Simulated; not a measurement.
**C10O: geometry relaxation (part 3 of 3)**

The same run, continued: C10O (slab, 11 atoms in the cell); DFT PBEsol, scalar-relativistic, plane waves, PAW, spin-polarised; cutoff 420 eV, 12×12×1 k-mesh, Gaussian smearing of 0.05 eV, collinear spins. The structure derives from an entry of the Crystallography Open Database. The input holds or restrains some coordinates. It belongs to a series of runs on one base structure; here: O put at a bridge C-C site.

### Output, continued
```
  k-point 2 ↑: bands = ["-20.9260", "-19.4213", "-17.3376", "-16.8929", "-14.8019", "-14.3875", "-9.3328", "-5.6326", "-5.2712", "-4.9988", "-4.5996", "-4.3488", "-3.6301", "-3.2463", "-2.8230", "-2.7250", "-2.4677", "-1.2772", "-1.2399", "0.2260", "0.4879", "0.8882", "1.8708", "2.6755", "2.8039", "7.0241", "8.0388", "8.4270", "8.9786", "9.0627", "9.1987", "9.4454", "9.6546", "10.0979", "10.3868"]
  k-point 42 ↓: bands = ["-18.7071", "-14.7445", "-13.2210", "-12.5493", "-12.4385", "-12.1798", "-11.3578", "-11.0898", "-11.0232", "-10.4622", "-9.1576", "-5.8036", "-5.7376", "-4.8325", "-4.6499", "-3.8005", "-3.7295", "-3.4131", "-2.3471", "-2.0702", "-0.6724", "0.2246", "1.5357", "2.1447", "2.5319", "3.5740", "6.3288", "6.8614", "7.8757", "8.6053", "8.7754", "10.0140", "10.3284", "10.6793", "11.4386"]
--- Relaxed structure (12 steps of the walk, 12 accepted, 0 SCFs on fresh bases) ---
  F+E_penalty+E_count = -3018.63814895 eV   max|allowed force component| = 1.646e-2 eV/Å
  atoms:
    - { symbol: C, position: [0.3333333332999999, 0.6666666667, 0.30526909420000004] }
    - { symbol: C, position: [0.6666666667000001, 0.3333333333, 0.3240382868000001] }
    - { symbol: C, position: [0.6666666667000001, 0.3333333333, 0.37998524340000006] }
    - { symbol: C, position: [0.3333333332999999, 0.6666666667, 0.39875443600000005] }
    - { symbol: C, position: [0.3333333332999999, 0.6666666667, 0.4547013927000001] }
    - { symbol: C, position: [0.6666345610077177, 0.3333654389922822, 0.4687527984797515] }
    - { symbol: C, position: [0.8238087987522321, 0.17619120124776788, 0.5894394796111576] }
    - { symbol: C, position: [0.4903975748426783, 0.5096024251573216, 0.5894984209387597] }
    - { symbol: C, position: [0.21398631431869033, 0.78601368568131, 0.7113664760454972] }
    - { symbol: C, position: [0.5498791508857694, 0.45012084911423056, 0.7033262601466537] }
    - { symbol: O, position: [0.13119063182405707, -0.13119063182405705, 0.7594129653358705] }
--- Löwdin populations: 11 sites ---
  site symbol       q [e]    m [muB]
     0      C      3.9505    -0.8207
     1      C      4.0043     0.0689
     2      C      3.9857    -0.0911
     3      C      3.9793     0.1152
     4      C      3.9919    -0.0775
     5      C      3.9619     0.7849
     6      C      3.9705     0.0020
     7      C      3.9719     0.0048
     8      C      3.7676     0.0004
     9      C      3.8624    -0.0034
    10      O      6.2207     0.0009
  spilling = 0.007239 (of n_electrons = 46.000000)
```

### File populations.tsv
```
# site	symbol	l	j	q_up	q_dn
# orbitals = lowdin
# n_electrons = 46.000000
# spilling = 0.007239
0	C	0_2S	-	0.467628	0.587851
0	C	1_2P	-	1.097253	1.797736
1	C	0_2S	-	0.478834	0.466852
1	C	1_2P	-	1.557797	1.500852
2	C	0_2S	-	0.471673	0.486889
2	C	1_2P	-	1.475651	1.551517
3	C	0_2S	-	0.492526	0.469899
3	C	1_2P	-	1.554765	1.462152
4	C	0_2S	-	0.451761	0.465049
4	C	1_2P	-	1.505471	1.569651
5	C	0_2S	-	0.538701	0.460714
5	C	1_2P	-	1.834741	1.127792
6	C	0_2S	-	0.459664	0.459567
6	C	1_2P	-	1.526609	1.524703
7	C	0_2S	-	0.459764	0.459520
7	C	1_2P	-	1.528605	1.524052
8	C	0_2S	-	0.435293	0.435220
8	C	1_2P	-	1.448732	1.448402
9	C	0_2S	-	0.486604	0.486823
9	C	1_2P	-	1.442867	1.446071
10	O	0_2S	-	0.913782	0.913878
10	O	1_2P	-	2.197063	2.196024
```

### Trajectory as extended XYZ (Å, eV, eV/Å), 12 frames, from step=1 to step=12
```
11
Lattice="2.4988 0.0000 0.0000 -1.2494 2.1640 0.0000 0.0000 0.0000 27.8443" Properties=species:S:1:pos:R:3:forces:R:3 step=1 energy=-3017.96427
C     0.0000    1.4427    8.5000    0.0000   0.0000   3.3849
C     1.2494    0.7213    9.0226    0.0000   0.0000  -4.2123
C     1.2494    0.7213   10.5804    0.0000   0.0000   0.9713
C     0.0000    1.4427   11.1030    0.0000   0.0000  -2.5292
C     0.0000    1.4427   12.6608    0.0000   0.0000   1.5041
C     1.2494    0.7213   13.0178    0.0001  -0.0001   0.8042
C     1.2494    0.7213   16.0481   -0.0005   0.0003   0.0861
C     0.0000    1.4427   16.0568    0.0015  -0.0009   0.0094
C     0.0000    1.4427   19.9377   -0.9100   0.5254  -1.7367
C     1.2494    0.7213   19.9378   -0.2515   0.1452  -2.4764
O     0.6247   -0.3607   21.1778    1.1607  -0.6701   4.1952
11
Lattice="2.4988 0.0000 0.0000 -1.2494 2.1640 0.0000 0.0000 0.0000 27.8443" Properties=species:S:1:pos:R:3:forces:R:3 step=2 energy=-3018.37523
C     0.0000    1.4427    8.5000    0.0000   0.0000   3.3984
C     1.2494    0.7213    9.0226    0.0000   0.0000  -4.2177
C     1.2494    0.7213   10.5804    0.0000   0.0000   1.0321
C     0.0000    1.4427   11.1030    0.0001   0.0000  -2.3218
C     0.0000    1.4427   12.6608    0.0001  -0.0001   1.8900
C     1.2494    0.7213   13.0434   -0.0003   0.0002   0.1897
C     1.2516    0.7201   16.2430    0.0008  -0.0005   0.0594
C     0.0022    1.4414   16.2483    0.0015  -0.0009  -0.0110
C    -0.0361    1.4635   19.8827   -0.6901   0.3984   0.2018
C     1.2159    0.7407   19.8783   -0.0550   0.0317  -1.4587
O     0.6905   -0.3987   21.2147    0.7428  -0.4288   1.2402
11
Lattice="2.4988 0.0000 0.0000 -1.2494 2.1640 0.0000 0.0000 0.0000 27.8443" Properties=species:S:1:pos:R:3:forces:R:3 step=3 energy=-3018.51718
C     0.0000    1.4427    8.5000    0.0002  -0.0001   3.4061
C     1.2494    0.7213    9.0226   -0.0001   0.0000  -4.2212
C     1.2494    0.7213   10.5804    0.0000   0.0000   1.0602
C     0.0000    1.4427   11.1030    0.0007  -0.0004  -2.2272
C     0.0000    1.4427   12.6608    0.0002  -0.0001   2.0884
C     1.2494    0.7213   13.0557   -0.0013   0.0008  -0.1085
C     1.2658    0.7119   16.4359    0.0028  -0.0016  -0.0399
C     0.0164    1.4332   16.4351    0.0025  -0.0015   0.0304
C    -0.0840    1.4912   19.8186   -0.3196   0.1845   1.1598
C     1.1717    0.7662   19.7805    0.0885  -0.0511  -0.9625
O     0.7544   -0.4355   21.2019    0.2261  -0.1306  -0.1858
11
Lattice="2.4988 0.0000 0.0000 -1.2494 2.1640 0.0000 0.0000 0.0000 27.8443" Properties=species:S:1:pos:R:3:forces:R:3 step=4 energy=-3018.56698
C     0.0000    1.4427    8.5000    0.0006  -0.0004   3.4047
C     1.2494    0.7213    9.0226   -0.0003   0.0002  -4.2206
C     1.2494    0.7213   10.5804    0.0001  -0.0001   1.0608
C     0.0000    1.4427   11.1030    0.0016  -0.0009  -2.2221
C     0.0000    1.4427   12.6608   -0.0002   0.0001   2.0927
C     1.2494    0.7214   13.0562   -0.0026   0.0015  -0.1191
C     1.3008    0.6917   16.4208    0.0042  -0.0024   0.0042
C     0.0514    1.4130   16.4223    0.0012  -0.0007  -0.0037
C    -0.1243    1.5144   19.8667   -0.1192   0.0688   1.1919
C     1.1340    0.7880   19.7797    0.0498  -0.0287  -0.6797
O     0.7666   -0.4426   21.2539    0.0649  -0.0375  -0.5096
11
Lattice="2.4988 0.0000 0.0000 -1.2494 2.1640 0.0000 0.0000 0.0000 27.8443" Properties=species:S:1:pos:R:3:forces:R:3 step=5 energy=-3018.62413
C     0.0000    1.4427    8.5000    0.0012  -0.0007   3.4038
C     1.2494    0.7213    9.0226   -0.0006   0.0003  -4.2176
C     1.2494    0.7213   10.5804    0.0002  -0.0001   1.0524
C     0.0000    1.4427   11.1030    0.0027  -0.0016  -2.2407
C     0.0000    1.4427   12.6608   -0.0031   0.0018   2.0596
C     1.2493    0.7214   13.0536   -0.0018   0.0010  -0.0523
C     1.3855    0.6428   16.4977    0.0079  -0.0046  -0.0056
C     0.1361    1.3641   16.4979   -0.0013   0.0007  -0.0037
C    -0.1989    1.5575   19.9412    0.2062  -0.1190   0.5285
C     1.0632    0.8289   19.7448   -0.1105   0.0638  -0.1386
O     0.7620   -0.4399   21.3028   -0.1010   0.0583  -0.3882
11
Lattice="2.4988 0.0000 0.0000 -1.2494 2.1640 0.0000 0.0000 0.0000 27.8443" Properties=species:S:1:pos:R:3:forces:R:3 step=6 energy=-3018.63189
C     0.0000    1.4427    8.5000    0.0009  -0.0005   3.4026
C     1.2494    0.7213    9.0226   -0.0006   0.0003  -4.2150
C     1.2494    0.7213   10.5804    0.0003  -0.0002   1.0466
C     0.0000    1.4427   11.1030    0.0020  -0.0011  -2.2551
C     0.0000    1.4427   12.6608   -0.0050   0.0029   2.0335
C     1.2492    0.7214   13.0518    0.0013  -0.0007  -0.0085
C     1.4303    0.6169   16.4718    0.0074  -0.0043   0.0034
C     0.1808    1.3383   16.4725   -0.0010   0.0006  -0.0001
C    -0.2208    1.5702   19.9653    0.1213  -0.0701   0.1246
C     1.0398    0.8424   19.7434   -0.0586   0.0339  -0.0155
O     0.7340   -0.4238   21.3097   -0.0679   0.0392  -0.1165
11
Lattice="2.4988 0.0000 0.0000 -1.2494 2.1640 0.0000 0.0000 0.0000 27.8443" Properties=species:S:1:pos:R:3:forces:R:3 step=7 energy=-3018.63365
C     0.0000    1.4427    8.5000    0.0012  -0.0007   3.4028
C     1.2494    0.7213    9.0226   -0.0007   0.0004  -4.2161
C     1.2494    0.7213   10.5804    0.0003  -0.0002   1.0469
C     0.0000    1.4427   11.1030    0.0028  -0.0016  -2.2563
C     0.0000    1.4427   12.6608   -0.0026   0.0015   2.0304
C     1.2493    0.7214   13.0516   -0.0022   0.0013  -0.0027
C     1.4626    0.5983   16.4825   -0.0033   0.0019  -0.0008
C     0.2129    1.3198   16.4831    0.0110  -0.0064  -0.0029
C    -0.2304    1.5757   19.9316   -0.0175   0.0101   0.0110
C     1.0288    0.8487   19.7077   -0.0093   0.0054   0.0309
O     0.7049   -0.4070   21.2690    0.0205  -0.0118  -0.0432
11
Lattice="2.4988 0.0000 0.0000 -1.2494 2.1640 0.0000 0.0000 0.0000 27.8443" Properties=species:S:1:pos:R:3:forces:R:3 step=8 energy=-3018.63425
C     0.0000    1.4427    8.5000    0.0012  -0.0007   3.4028
C     1.2494    0.7213    9.0226   -0.0007   0.0004  -4.2161
C     1.2494    0.7213   10.5804    0.0003  -0.0002   1.0474
C     0.0000    1.4427   11.1030    0.0027  -0.0016  -2.2552
C     0.0000    1.4427   12.6608   -0.0052   0.0030   2.0322
C     1.2492    0.7215   13.0517    0.0005  -0.0003  -0.0067
C     1.5132    0.5690   16.4710    0.0039  -0.0023  -0.0113
C     0.2636    1.2905   16.4712    0.0038  -0.0022   0.0101
C    -0.2581    1.5917   19.9154   -0.0127   0.0073  -0.1076
C     1.0007    0.8649   19.6927    0.0226  -0.0130  -0.0358
O     0.6777   -0.3913   21.2481   -0.0164   0.0095   0.1402
11
Lattice="2.4988 0.0000 0.0000 -1.2494 2.1640 0.0000 0.0000 0.0000 27.8443" Properties=species:S:1:pos:R:3:forces:R:3 step=9 energy=-3018.63655
C     0.0000    1.4427    8.5000    0.0010  -0.0006   3.4023
C     1.2494    0.7213    9.0226   -0.0009   0.0005  -4.2159
C     1.2494    0.7213   10.5804    0.0005  -0.0003   1.0454
C     0.0000    1.4427   11.1030    0.0024  -0.0014  -2.2640
C     0.0000    1.4427   12.6608   -0.0106   0.0061   2.0166
C     1.2491    0.7215   13.0508    0.0074  -0.0042   0.0179
C     1.6795    0.4730   16.4373    0.0176  -0.0102  -0.0077
C     0.4302    1.1943   16.4383   -0.0124   0.0072   0.0137
C    -0.3490    1.6442   19.8711   -0.0460   0.0265  -0.1344
C     0.9092    0.9178   19.6417    0.0299  -0.0173   0.0271
O     0.5855   -0.3381   21.2029    0.0111  -0.0064   0.0993
11
Lattice="2.4988 0.0000 0.0000 -1.2494 2.1640 0.0000 0.0000 0.0000 27.8443" Properties=species:S:1:pos:R:3:forces:R:3 step=10 energy=-3018.63770
C     0.0000    1.4427    8.5000    0.0017  -0.0010   3.4036
C     1.2494    0.7213    9.0226   -0.0010   0.0006  -4.2171
C     1.2494    0.7213   10.5804    0.0002  -0.0001   1.0484
C     0.0000    1.4427   11.1030    0.0055  -0.0031  -2.2566
C     0.0000    1.4427   12.6608    0.0104  -0.0060   2.0330
C     1.2496    0.7212   13.0519   -0.0153   0.0088  -0.0072
C     1.8512    0.3739   16.4560   -0.0262   0.0151   0.0158
C     0.6012    1.0956   16.4600    0.0251  -0.0145  -0.0310
C    -0.4496    1.7023   19.7900   -0.0021   0.0012  -0.0622
C     0.8093    0.9755   19.5625    0.0085  -0.0049   0.0094
O     0.4901   -0.2829   21.1247   -0.0067   0.0038   0.0635
11
Lattice="2.4988 0.0000 0.0000 -1.2494 2.1640 0.0000 0.0000 0.0000 27.8443" Properties=species:S:1:pos:R:3:forces:R:3 step=11 energy=-3018.63815
C     0.0000    1.4427    8.5000    0.0012  -0.0007   3.4030
C     1.2494    0.7213    9.0226   -0.0010   0.0006  -4.2162
C     1.2494    0.7213   10.5804    0.0004  -0.0002   1.0484
C     0.0000    1.4427   11.1030    0.0035  -0.0020  -2.2556
C     0.0000    1.4427   12.6608   -0.0022   0.0013   2.0338
C     1.2493    0.7214   13.0521   -0.0009   0.0005  -0.0139
C     1.8384    0.3813   16.4125   -0.0071   0.0041  -0.0060
C     0.5887    1.1028   16.4142    0.0065  -0.0038   0.0097
C    -0.4473    1.7010   19.8075   -0.0017   0.0010   0.0083
C     0.8117    0.9741   19.5836    0.0001  -0.0001   0.0048
O     0.4917   -0.2839   21.1453    0.0011  -0.0006  -0.0164
11
Lattice="2.4988 0.0000 0.0000 -1.2494 2.1640 0.0000 0.0000 0.0000 27.8443" Properties=species:S:1:pos:R:3:forces:R:3 step=12 energy=-3018.63815
C     0.0000    1.4427    8.5000    0.0012  -0.0007   3.4029
C     1.2494    0.7213    9.0226   -0.0010   0.0006  -4.2163
C     1.2494    0.7213   10.5804    0.0004  -0.0002   1.0486
C     0.0000    1.4427   11.1030    0.0035  -0.0020  -2.2555
C     0.0000    1.4427   12.6608   -0.0022   0.0013   2.0339
C     1.2493    0.7214   13.0521   -0.0009   0.0005  -0.0140
C     1.8384    0.3813   16.4125   -0.0071   0.0041  -0.0059
C     0.5887    1.1028   16.4142    0.0065  -0.0038   0.0097
C    -0.4473    1.7010   19.8075   -0.0018   0.0010   0.0083
C     0.8117    0.9741   19.5836    0.0001  -0.0001   0.0048
O     0.4917   -0.2839   21.1453    0.0011  -0.0007  -0.0165
```

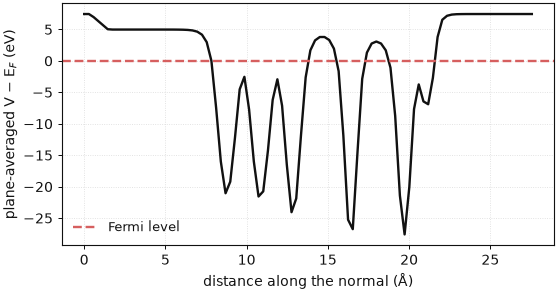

*Plane average of the electrostatic potential energy of an electron across the cell, from the Fermi level.*

The vacuum level lies 7.46 eV above the Fermi level on the upper side and 4.99 eV on the lower.

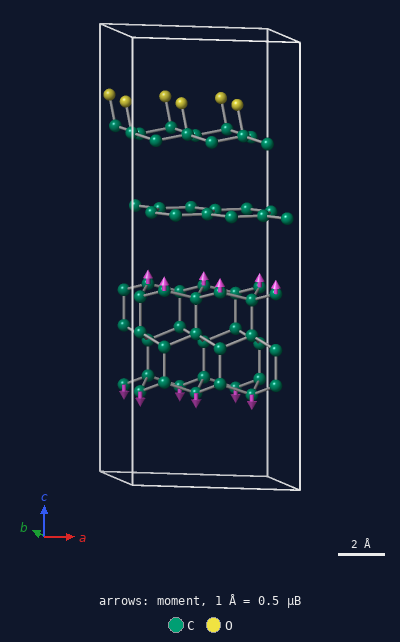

*Magnetic moments of the sites as pink arrows (ball-and-stick view of the 3 × 2 repeat of the cell, with the vacuum cut short, seen slightly off an axis); small moments hardly show. The run is collinear, so the axis drawn is arbitrary.*

Site moments: C1 (−0.34 μB); C6 (0.32 μB); C4 (0.06 μB). They are counted near the atoms and needn't add up to the moment of the cell. Atoms are counted from 1 in the order of the input.

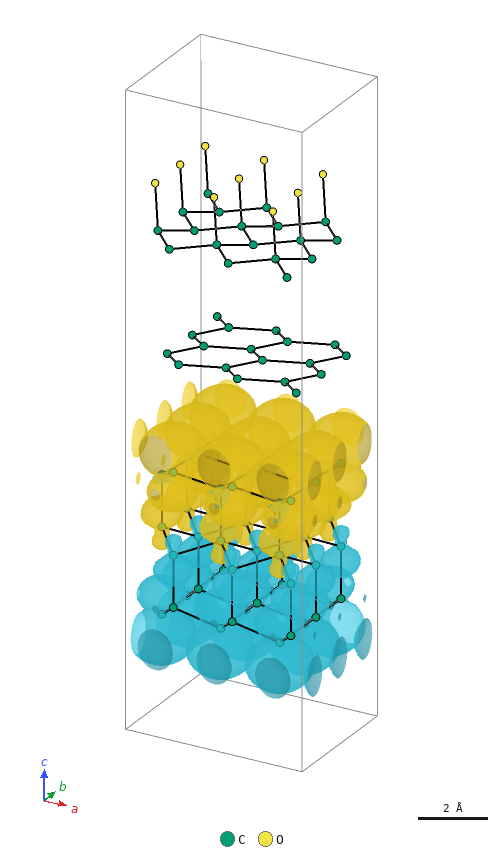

*Isosurfaces of the spin density at +0.03 (yellow) and −0.03 e/Å³ (cyan), seen slightly off an axis. Sticks mark near contacts.*

The cell of the calculation (11 atoms) carries 0.0 μB net. The plotted fields are those of the smooth pseudo-waves, so they aren't physical inside the PAW spheres.

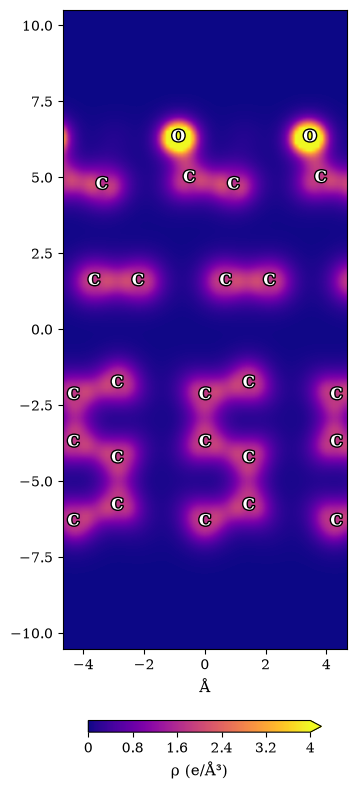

*Valence charge density (pseudo) on the (110) plane of the calculation cell, a cut from vacuum to vacuum.*

Atoms in the plane: C and O. C–O (1.38 Å): the density is about 2.2 e/Å³ at the midpoint. C–C (1.44 Å): the density is about 1.9 e/Å³ at the midpoint. C–C (1.49 Å): ρ at the midpoint is about 1.8 e/Å³. C–C (1.56 Å): the density is about 1.5 e/Å³ at the midpoint. The density dies away to nearly zero in the vacuum.

This output came from the following input.

### Input file
```yaml
crystal:
  lattice:
    - [2.4988149563, 0.0, 0.0]
    - [-1.2494074781, 2.1640372315, 0.0]
    - [0.0, 0.0, 27.8442861088]
  atoms:
    - { symbol: C, position: [0.3333333333, 0.6666666667, 0.3052690942] }
    - { symbol: C, position: [0.6666666667, 0.3333333333, 0.3240382868] }
    - { symbol: C, position: [0.6666666667, 0.3333333333, 0.3799852434] }
    - { symbol: C, position: [0.3333333333, 0.6666666667, 0.398754436] }
    - { symbol: C, position: [0.3333333333, 0.6666666667, 0.4547013927] }
    - { symbol: C, position: [0.6666666667, 0.3333333333, 0.4675208682] }
    - { symbol: C, position: [0.6666666667, 0.3333333333, 0.5763523093] }
    - { symbol: C, position: [0.3333333333, 0.6666666667, 0.5766645208] }
    - { symbol: C, position: [0.3333333333, 0.6666666667, 0.716043567] }
    - { symbol: C, position: [0.6666666667, 0.3333333333, 0.7160454443] }
    - { symbol: O, position: [0.1666666667, -0.1666666667, 0.760578818], spin: 2.0 }
basis:
  ecutwfc: 420
kpoints:
  mp_grid: { grid: [12, 12, 1] }
hamiltonian:
  xc: pbesol
scf:
  occupations: { method: gaussian, width: 0.05 }
output:
  forces: true
  eigenvalues: true
  populations: true
  write_density: true
  write_potential: true
  elf: true
  volumetric_format: npy
magnetization:
  spin_polarized: true
relax:
  adjacent_minimum: "off"
  f_tol: 0.03
  max_steps: 70
  constraints: [{ sites: [0, 1, 2, 3, 4] }]
efield:
  axis: 3
  dipole_correction: true
  ramp_width: 0.04
```

Run as:
```bash
dft run input.yaml --threads 2 --pin off --max-ram 5120MiB --backend cpu --events-out ev --progress --plain --runs-dir out
```

### Results in brief

- outcome: converged under the restraints of the input
- electrons treated: 46
- free energy: −3018.6381 eV
- work function, top face: 7.46 eV
- work function, bottom face: 4.99 eV
- Fermi energy: 2.229 eV
- gap on the k-point mesh: none (metallic)
- net moment of the cell: −0.01 μB
- integrated absolute moment: 1.75 μB
- final volume: 150.57 Å³
- work function (upper face): 7.46 eV
- largest force (length of the vector) at the end, held atoms and coordinates included: 4.216 eV/Å
- hardware: 2 threads of Intel Xeon (Granite Rapids), 192 GiB of memory available, shared host
- wall time: 4.1 min (CPU time 8.2 min)
- peak memory: 0.67 GiB

### Notes

Warnings of the run: the exchange-correlation potential is rough where the density is thin.
